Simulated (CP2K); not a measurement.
## AlPt: 6 runs along one coordinate

System: AlPt (Pm-3m, 2 atoms in the cell).
Method: Kohn-Sham DFT of a periodic cell, r2SCAN, GTH-SCAN with UZH-TZVP basis, no spin polarisation (CP2K 2026.2).

The 6 runs differ only in the geometry, by an even scaling of the cell at fixed fractional positions. The structure derives from a Materials Project entry.

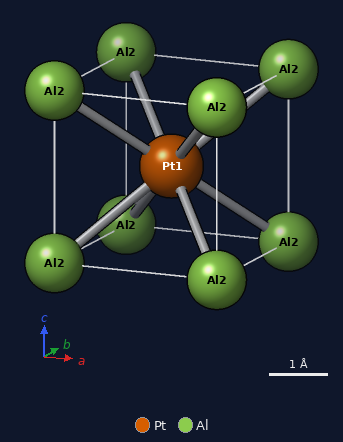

Figure 1. The structure of run 4 (ball-and-stick view of the cell of the calculation, seen slightly off an axis; atoms are numbered from 1 in the order of the input). An atom can appear more than once, as a periodic image.

**Input of run 4**
```
&GLOBAL
  PROJECT alpt_eos
  RUN_TYPE ENERGY_FORCE
  PRINT_LEVEL LOW
&END GLOBAL
&FORCE_EVAL
  METHOD QS
  STRESS_TENSOR ANALYTICAL
  &DFT
    BASIS_SET_FILE_NAME BASIS_MOLOPT_UZH
    POTENTIAL_FILE_NAME POTENTIAL_UZH
    WFN_RESTART_FILE_NAME previous-RESTART.kp
    &MGRID
      CUTOFF 675
      REL_CUTOFF 60
      NGRIDS 4
    &END MGRID
    &QS
      METHOD GPW
      EPS_DEFAULT 1.0E-10
    &END QS
    &KPOINTS
      SCHEME MONKHORST-PACK 9 9 9
      GAMMA_CENTERED T
      SYMMETRY T
      SYMMETRY_BACKEND SPGLIB
    &END KPOINTS
    &SCF
      SCF_GUESS RESTART
      EPS_SCF 1.0E-6
      MAX_SCF 100
      ADDED_MOS 13
      CHOLESKY OFF
      EPS_EIGVAL 1.0E-7
      &DIAGONALIZATION ON
        ALGORITHM STANDARD
      &END DIAGONALIZATION
      &MIXING ON
        METHOD BROYDEN_MIXING
        ALPHA 0.4
        BETA 1.5
        NBUFFER 8
      &END MIXING
      &SMEAR ON
        METHOD FERMI_DIRAC
        ELECTRONIC_TEMPERATURE [K] 580.226
      &END SMEAR
    &END SCF
    &XC
      &XC_FUNCTIONAL
        &MGGA_X_R2SCAN
        &END MGGA_X_R2SCAN
        &MGGA_C_R2SCAN
        &END MGGA_C_R2SCAN
      &END XC_FUNCTIONAL
    &END XC
    &PRINT
      &KPOINTS ON
      &END KPOINTS
      &MULLIKEN ON
      &END MULLIKEN
      &MO ON
        ENERGIES T
        OCCUPATION_NUMBERS T
        &EACH
          QS_SCF 0
        &END EACH
        ADD_LAST NUMERIC
      &END MO
    &END PRINT
  &END DFT
  &SUBSYS
    &CELL
      A 3.1120204112 0.0000000000 0.0000000000
      B 0.0000000000 3.1120204112 0.0000000000
      C 0.0000000000 0.0000000000 3.1120204112
      PERIODIC XYZ
    &END CELL
    &COORD
      Pt  1.5560102056 1.5560102056 1.5560102056
      Al  0.0000000000 0.0000000000 0.0000000000
    &END COORD
    &KIND Pt
      BASIS_SET TZVP-MOLOPT-SCAN-GTH-q18
      POTENTIAL GTH-SCAN-q18
    &END KIND
    &KIND Al
      BASIS_SET TZVP-MOLOPT-SCAN-GTH-q3
      POTENTIAL GTH-SCAN-q3
    &END KIND
    &PRINT
      &ATOMIC_COORDINATES ON
      &END ATOMIC_COORDINATES
      &CELL ON
      &END CELL
    &END PRINT
  &END SUBSYS
  &PRINT
    &FORCES ON
    &END FORCES
    &STRESS_TENSOR ON
    &END STRESS_TENSOR
  &END PRINT
&END FORCE_EVAL
```

Command:
```bash
OMP_NUM_THREADS=1 cp2k.psmp -i alpt_eos.inp -o alpt_eos.out
```

Run 5 differs from it as follows:
```diff
-      A 3.1120204112 0.0000000000 0.0000000000
-      B 0.0000000000 3.1120204112 0.0000000000
-      C 0.0000000000 0.0000000000 3.1120204112
+      A 3.1322289022 0.0000000000 0.0000000000
+      B 0.0000000000 3.1322289022 0.0000000000
+      C 0.0000000000 0.0000000000 3.1322289022
-      Pt  1.5560102056 1.5560102056 1.5560102056
+      Pt  1.5661144511 1.5661144511 1.5661144511
```

**Results, with one run withheld**

```csv
run,volume per atom (Å³),"free energy per atom, from the lowest run given (meV)",pressure (GPa)
1,13.888,17.24,9.47
2,14.183,4.36,4.59
3,14.478,0.00,0.23
4,15.069,13.05,−6.94
5,15.365,?,?
6,15.660,49.71,−12.71
```

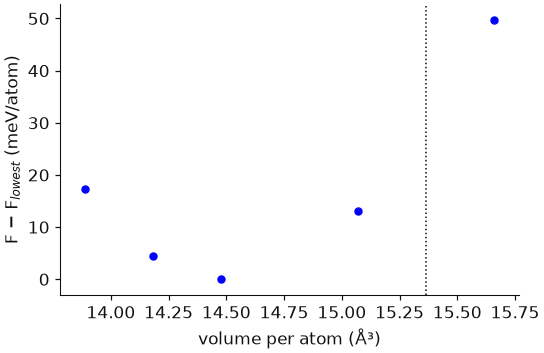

Figure 2. Free energy per atom of the runs given; the dotted line marks run 5.

Estimate the energy of run 5 from the others.

A cubic polynomial in V^(−2/3) (the Birch–Murnaghan form), fitted to the 5 runs given, misses them by under 0.01 meV per atom. With x = V^(−2/3) − 0.16715 Å⁻², it reads F = 0.7956 − 1513.2 x + 7.0907e+05 x² + 2.4147e+06 x³ (meV per atom). At run 5 it gives 28.82 meV per atom, and the run itself gives 28.73. The slope of the fit gives a pressure −dF/dV of −10.00 GPa there, and the run prints −9.99 GPa. The fit has its minimum at 14.495 Å³ per atom, where V d²F/dV² gives 199 GPa: the bulk modulus at this level, since symmetry fixes the shape and the positions.

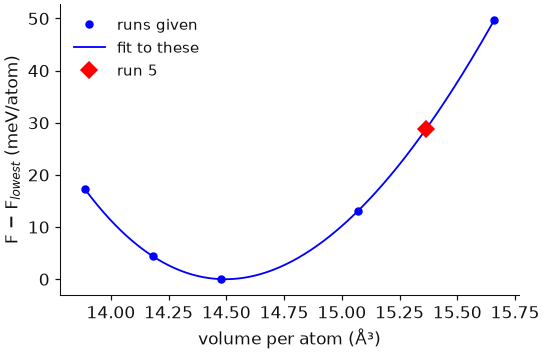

Figure 3. The fit and the withheld run.

**Some lines of the output (run 5)**
```
[...]
 CELL| Volume [angstrom^3]:                                            30.729853
 CELL_REF| Volume [angstrom^3]:                                        30.729853
                        Smear method:                                FERMI_DIRAC
  Step     Update method      Time    Convergence         Total energy    Change
  Fermi energy:                                                 0.43485719647721
  Total energy:                                              -121.79247856356287
  Total energy (extrapolated to T->0):                       -121.79233623440922
 MO| E(Fermi):            0.434857 a.u.         11.833066 eV
```

Notes: Spin–orbit coupling is left out, which matters for Pt.

Time and hardware: 6 timed runs behind this (r2SCAN single point; inputs of 2 atoms) needed 73 s to 2 min of wall time each (median 1.8 min), on one thread of Arm Neoverse V2. The hosts were shared, so the times are rough.
